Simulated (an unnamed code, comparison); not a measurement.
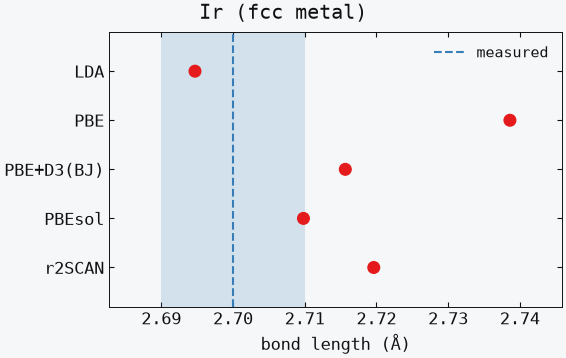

Caption: Distance Ir–Ir by several levels of theory beside the measured value for Ir (fcc metal), space group Fm-3m (No. 225). The band shows the stated uncertainty of the measurement.

The measurement: Ir L3-edge EXAFS fit; standard Ir foil reference.

Settings: LDA: 420 eV, k mesh 18×18×18, own relaxed cell; PBE: 420 eV, k mesh 20×20×20, own relaxed cell; PBE+D3(BJ): 420 eV, k mesh 18×18×18, own relaxed cell; PBEsol: 420 eV, k mesh 20×20×20, own relaxed cell; r2SCAN: 500 eV, k mesh 20×20×20, own relaxed cell.

The measured value is 2.70 ± 0.01 Å. Within the uncertainty of the measurement: LDA; PBEsol. From nearest to farthest: LDA 2.695 (−0.2 %); PBEsol 2.710 (+0.4 %); PBE+D3(BJ) 2.716 (+0.6 %); r2SCAN 2.720 (+0.7 %); PBE 2.739 (+1.4 %) (values in Å). All levels that don't agree with it within its uncertainty lie above the measurement.

How it was computed, with the unnamed code: density functional and related methods for the ideal system with static nuclei, beside a published experiment.

Note: about the measurement: EXAFS fit of a standard Ir foil used as reference, not a diffraction value; about the measurement and the calculation: same nearest-neighbour distance in fcc Ir; the measured one is an EXAFS fit at unstated temperature, the computed one is for static nuclei; runs made as convergence tests (coarser mesh, lower cutoff, thinner slab) are left out here.

Notes kept with the whole set of runs made for this paper; some concern runs or levels that aren't shown here:
- Warning in the output of PBE, cutoff lowered to 240 eV probe on 8×8×8, PBE, cutoff lowered to 240 eV prerelax on 8×8×8, PBE, cutoff lowered to 240 eV relax on 18×18×18, PBE, cutoff lowered to 240 eV tightm on 20×20×20: Warning: basis.ecutwfc = 240 eV is below the records' recommended 420 eV, and the density's cutoff is lower with it unless basis.ecutrho_ratio is high enough to keep the records' density cutoff: compare with a run at a higher cutoff
- Cells, moduli and phonons were computed without spin-orbit coupling.
- The levels marked 'coarse k mesh' or 'cutoff lowered' are unconverged on purpose, to show what the saving costs.
- The runs used are flagged as follows: the cutoff lies below the one recommended for the datasets (PBE, cutoff lowered to 240 eV probe on 8×8×8, PBE, cutoff lowered to 240 eV prerelax on 8×8×8, PBE, cutoff lowered to 240 eV relax on 18×18×18, PBE, cutoff lowered to 240 eV tightm on 20×20×20).
- The levels differ in their occupations: smearing of 0.15 eV for PBE, coarse k mesh, PBE, cutoff lowered to 240 eV, PBE, PBEsol, r2SCAN; smearing of 0.1 eV for LDA, PBE+D3(BJ).
- A check of the database entry that serves as start cell says: 0.1 to 0.3 % short, probably kX units; entry of 1933. It is no reference to that extent; relaxed levels don't depend on it.

Wall-clock times, where recorded: PBEsol single point, 0.41 s; PBE single point (2 runs), 0.44 to 0.57 s each; PBEsol cell relaxation (2 runs), 4.4 to 5.7 s each; PBE cell relaxation (7 runs), 2 to 26 s each; LDA cell relaxation, 15 s; PBE+D3(BJ) cell relaxation, 16 s; r2SCAN cell relaxation, 29 s. They ran on one thread of various AMD EPYC, Arm Neoverse and Intel Xeon processors. Launch command: `dft run input.yaml --threads 1 --pin off --max-ram 2560MiB --backend cpu --events-out ev --progress --plain --runs-dir out`. The times give a sense of scale, and aren't a controlled comparison. The hosts were shared with other jobs. The unnamed code was a development build.
